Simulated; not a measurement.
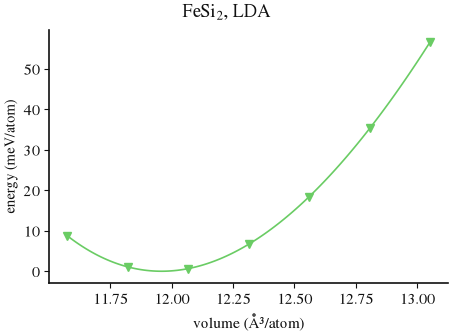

Plotted: energy against volume for FeSi₂, space group P4/mmm (No. 123).

Starting cell:
```xyz
3
Lattice="2.6840 0.0000 0.0000 0.0000 2.6840 0.0000 0.0000 0.0000 5.1280" Properties=species:S:1:pos:R:3 pbc="T T T"
Fe    0.0000    0.0000    0.0000
Si    1.3420    1.3420    3.7434
Si    1.3420    1.3420    1.3846
```

How it was computed, with an electronic-structure code: plane-wave DFT, collinear spins; energies at scaled volumes of the given cell, shape and fractions fixed, counted from the fit's minimum, third-order Birch-Murnaghan fit. Level: LDA, collinear spin.

| setting | value |
| --- | --- |
| k mesh | 10×10×5 |
| occupations | Fermi–Dirac |
| smearing width | 0.05 eV |
| potentials | built-in PAW |
| wave cutoff | 420 eV |
| density cutoff | 1680 eV |

This calculation gives: equilibrium volume 11.96 Å³/atom and bulk modulus 214 GPa.

Now the level changes from LDA to r2SCAN. The second calculation uses wave cutoff 500.0 eV. How do these quantities change?

The equilibrium volume rises from 11.96 to 12.25 Å³/atom (+2.4 %) and the bulk modulus falls from 214 to 207 GPa (−3.3 %).

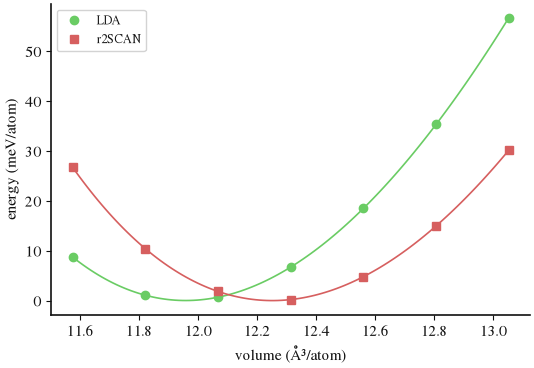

The two results together.

For LDA, limits of the calculation: the atomic fractions, and in a volume scan the shape, are frozen while scaling, which makes layered, chain and framework solids too stiff.

For r2SCAN, limits of the calculation: state may lie high; the atomic fractions, and in a volume scan the shape, are frozen while scaling, which makes layered, chain and framework solids too stiff.

V0 and the bulk modulus come from third-order Birch–Murnaghan fits.

Wall times with 3 atoms in the input: LDA single point (7 runs), 3.5 to 4.3 s each; r2SCAN single point (7 runs), 9.2 to 12 s each; LDA equation of state, 26 s; r2SCAN equation of state, 72 s. They ran on 2 threads of Arm Neoverse V2. The times give a sense of scale, and aren't a controlled comparison. The hosts were shared, so the times are rough. The program was a development build.
